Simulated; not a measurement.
**Two runs on Ti**

System: Ti (1 atom in the cell).
Method of the first run: DFT PBE, scalar-relativistic, plane waves, PAW, no spin polarisation.

The structure derives from an entry of the Crystallography Open Database. Text and figures count atoms from 1; the logs count them from 0 in places.

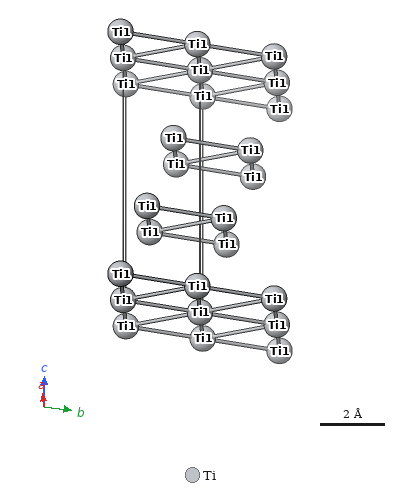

**Figure 1.** The structure as given in the input (ball-and-stick view of the cell 3 times as large as that of the calculation, set on its symmetry axes, repeated 2 × 2 × 1, seen at an oblique angle; atoms are numbered from 1 in the order of the input). Near neighbours in the crystal (not all of them lie inside the picture): Ti has 6 Ti at 2.73 Å.

## The input, the first run
```yaml
crystal:
  lattice:
    - [0.2436, 2.177378, 2.177378]
    - [2.177378, 0.2436, 2.177378]
    - [2.177378, 2.177378, 0.2436]
  atoms:
    - { symbol: Ti, position: [0.0, 0.0, 0.0] }
basis:
  ecutwfc: 420
kpoints:
  mp_grid: { grid: [18, 18, 18] }
hamiltonian:
  xc: pbe
scf:
  occupations: { method: gaussian, width: 0.1 }
output:
  forces: true
  stress: true
  eigenvalues: true
  populations: true
```

Command:
```bash
dft run input.yaml --threads 1 --pin off --max-ram 1331MiB --backend cpu --events-out ev --progress --plain --runs-dir out
```

Hardware: 1 thread of an x86-64 CPU, shared host.

## Output, shortened to warnings, some set-up lines, iterations and results (the first run)
```
Basis set: ecut = 420 eV, 327 PW (Γ), exchange–correlation on 48×48×48 points (8 copies of the dense FFT grid, shifted against one another)
Symmetry: 12 space group operations
k-points: 580 of 5832
Initial density: superposition of atomic densities (neutral atoms: chi_scale 0, normalization atom), corrected by the library's trained network
[...]
SCF iter   1: F=—  HF=-2499.504058 eV  |F-HF|=—  |Δ(HF+E_count)|=         —  Δρ=4.54e-3  dr2=2.03e-3  ethr=1.77e-3  ⟨swp⟩=4.4  Hψ=30787  notcnv=0
SCF iter   2: F=—  HF=-2499.503780 eV  |F-HF|=—  |Δ(HF+E_count)|=   2.78e-4  Δρ=2.36e-3  dr2=4.39e-4  ethr=1.69e-5  ⟨swp⟩=1.0  Hψ=10440  notcnv=0
SCF iter   3: F=—  HF=-2499.503881 eV  |F-HF|=—  |Δ(HF+E_count)|=   1.01e-4  Δρ=7.08e-4  dr2=7.16e-5  ethr=3.66e-6  ⟨swp⟩=1.0  Hψ=5800  notcnv=0
SCF iter   4: F=—  HF=-2499.503866 eV  |F-HF|=—  |Δ(HF+E_count)|=   1.47e-5  Δρ=6.55e-5  dr2=2.67e-7  ethr=5.97e-7  ⟨swp⟩=2.9  Hψ=9072  notcnv=0
SCF iter   5: F=—  HF=-2499.503867 eV  |F-HF|=—  |Δ(HF+E_count)|=   7.37e-7  Δρ=2.67e-5  dr2=1.08e-7  ethr=2.23e-9  ⟨swp⟩=2.1  Hψ=8491  notcnv=0
SCF iter   6: F=-2499.503867 eV  HF=-2499.503867 eV  |F-HF|=9.11e-9  |Δ(HF+E_count)|=   2.91e-8  Δρ=8.46e-6  dr2=1.32e-8  ethr=8.33e-10  ⟨swp⟩=4.3  Hψ=20345  notcnv=0
SCF 1 converged in 6 iterations: F = -2499.503867 eV  dr2 = 1.32e-8
SCF converged after 6 iterations
Free energy (F): -2499.503867 eV
Harris-Foulkes:  -2499.503867 eV  (|F-HF|=9.11e-9)
Internal energy: -2499.495848 eV  (E = F + TS)
E sigma→0 (E₀):  -2499.499858 eV
Entropy (-TS):   -0.008019 eV (-8.019 meV/atom)
Fermi energy:    13.433072 eV
--- Per-component energies (eV) ---
  E_band       = -154.434449
  E_kinetic    = 273.622566
  E_local      = -820.848433  (includes V_loc(G=0)·N_el)
  E_nonlocal   = 8.786504
  E_hartree    = 338.933763
  E_xc         = -97.606347
  E_vxc        = -122.134434  (∫ρ·V_xc dr)
  E_paw        = -1048.088394  (= ΣΔE_a)
  E_vpaw       = -171.732472  (= ΣTr[D̂ρ^β])
  E_aug_tail   = 0.000131  (compensation charges beyond the density's cutoff)
  E_ewald      = -1154.295637
  E_smearing   = -0.008019  (= −TS)
  E_closure    = -0.000000  (closes the sum)
  Σ components = -2499.503867   (vs F -2499.503867, Δ=0.00e0)
--- Forces (eV/Å), atoms counted from 1 ---
  atom   1  Ti    -0.00000000     0.00000000     0.00000000
  max |Σ_I F_I| component: 1.54e-33 eV/Å
--- Stress (GPa, compression-positive) ---
        1.164294      -4.546360      -4.546360
       -4.546360       1.164294      -4.546360
       -4.546360      -4.546360       1.164294
  P = ⅓ Tr σ = 1.1643 GPa (11.643 kbar)
--- Löwdin populations: 1 site ---
  site symbol       q [e]
     0     Ti     11.8755
  spilling = 0.010377 (of n_electrons = 12.000000)
```

For the second run the input was changed thus:
```diff
+  mixing: { algorithm: msr1, beta: 0.1 }
-  populations: true
```

Predict how the results change.

Both reach the same energy, so the change doesn't alter the result. The SCF takes 7 iterations against 6.

## Output, shortened to warnings, some set-up lines, iterations and results (the second run)
```
Basis set: ecut = 420 eV, 327 PW (Γ), exchange–correlation on 48×48×48 points (8 copies of the dense FFT grid, shifted against one another)
Symmetry: 12 space group operations
k-points: 580 of 5832
Initial density: superposition of atomic densities (neutral atoms: chi_scale 0, normalization atom), corrected by the library's trained network
[...]
SCF iter   1: F=—  HF=-2499.504058 eV  |F-HF|=—  |Δ(HF+E_count)|=         —  Δρ=4.54e-3  dr2=2.03e-3  ethr=1.77e-3  ⟨swp⟩=4.4  Hψ=30787  notcnv=0
SCF iter   2: F=—  HF=-2499.503800 eV  |F-HF|=—  |Δ(HF+E_count)|=   2.58e-4  Δρ=3.98e-3  dr2=1.47e-3  ethr=1.69e-5  ⟨swp⟩=1.0  Hψ=10440  notcnv=0
SCF iter   3: F=—  HF=-2499.503890 eV  |F-HF|=—  |Δ(HF+E_count)|=   9.05e-5  Δρ=1.57e-3  dr2=2.99e-4  ethr=1.22e-5  ⟨swp⟩=1.0  Hψ=5803  notcnv=0
SCF iter   4: F=—  HF=-2499.503867 eV  |F-HF|=—  |Δ(HF+E_count)|=   2.33e-5  Δρ=2.58e-4  dr2=1.01e-5  ethr=2.49e-6  ⟨swp⟩=2.0  Hψ=6709  notcnv=0
SCF iter   5: F=—  HF=-2499.503867 eV  |F-HF|=—  |Δ(HF+E_count)|=   3.11e-7  Δρ=8.42e-5  dr2=1.15e-6  ethr=8.42e-8  ⟨swp⟩=2.5  Hψ=8715  notcnv=0
SCF iter   6: F=—  HF=-2499.503867 eV  |F-HF|=—  |Δ(HF+E_count)|=   2.75e-7  Δρ=3.42e-5  dr2=2.19e-7  ethr=9.58e-9  ⟨swp⟩=1.7  Hψ=6434  notcnv=0
SCF iter   7: F=-2499.503867 eV  HF=-2499.503867 eV  |F-HF|=1.16e-8  |Δ(HF+E_count)|=   5.78e-8  Δρ=9.69e-6  dr2=1.66e-8  ethr=8.33e-10  ⟨swp⟩=4.9  Hψ=24909  notcnv=0
SCF 1 converged in 7 iterations: F = -2499.503867 eV  dr2 = 1.66e-8
SCF converged after 7 iterations
Free energy (F): -2499.503867 eV
Harris-Foulkes:  -2499.503867 eV  (|F-HF|=1.16e-8)
Internal energy: -2499.495848 eV  (E = F + TS)
E sigma→0 (E₀):  -2499.499858 eV
Entropy (-TS):   -0.008019 eV (-8.019 meV/atom)
Fermi energy:    13.433077 eV
--- Per-component energies (eV) ---
  E_band       = -154.434285
  E_kinetic    = 273.622522
  E_local      = -820.848127  (includes V_loc(G=0)·N_el)
  E_nonlocal   = 8.786433
  E_hartree    = 338.933532
  E_xc         = -97.606362
  E_vxc        = -122.134455  (∫ρ·V_xc dr)
  E_paw        = -1048.088341  (= ΣΔE_a)
  E_vpaw       = -171.732358  (= ΣTr[D̂ρ^β])
  E_aug_tail   = 0.000131  (compensation charges beyond the density's cutoff)
  E_ewald      = -1154.295637
  E_smearing   = -0.008019  (= −TS)
  E_closure    = 0.000000  (closes the sum)
  Σ components = -2499.503867   (vs F -2499.503867, Δ=0.00e0)
--- Forces (eV/Å), atoms counted from 1 ---
  atom   1  Ti    -0.00000000     0.00000000     0.00000000
  max |Σ_I F_I| component: 6.42e-33 eV/Å
--- Stress (GPa, compression-positive) ---
        1.164320      -4.546278      -4.546278
       -4.546278       1.164320      -4.546278
       -4.546278      -4.546278       1.164320
  P = ⅓ Tr σ = 1.1643 GPa (11.643 kbar)
```

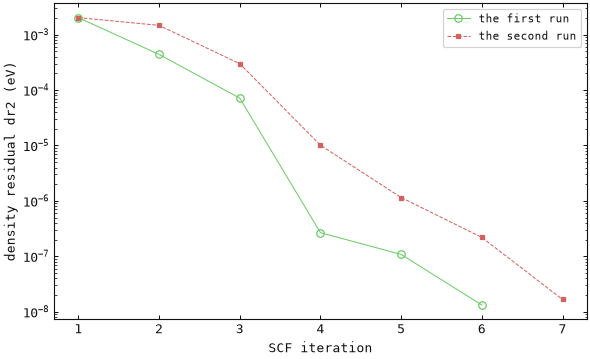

**Figure 2.** Convergence of the two runs: density residual dr2 against the SCF iteration. The first run takes 6 iterations in all, and the second run takes 7.

## The two runs side by side

| quantity | the first run | the second run |
| --- | --- | --- |
| outcome | converged | converged |
| free energy per atom (eV) | −2499.5039 | −2499.5039 |
| energy per atom, smearing taken to zero (eV) | −2499.4999 | −2499.4999 |
| gap on the mesh (eV) | 0.00 | 0.00 |
| pressure (GPa) | 1.16 | 1.16 |
| largest force (eV/Å) | 0.000 | 0.000 |
| SCF iterations | 6 | 7 |
| irreducible k-points | 580 | 580 |
| plane waves at Γ | 327 | 327 |
| wall time (shared host) | 16 s | 13 s |
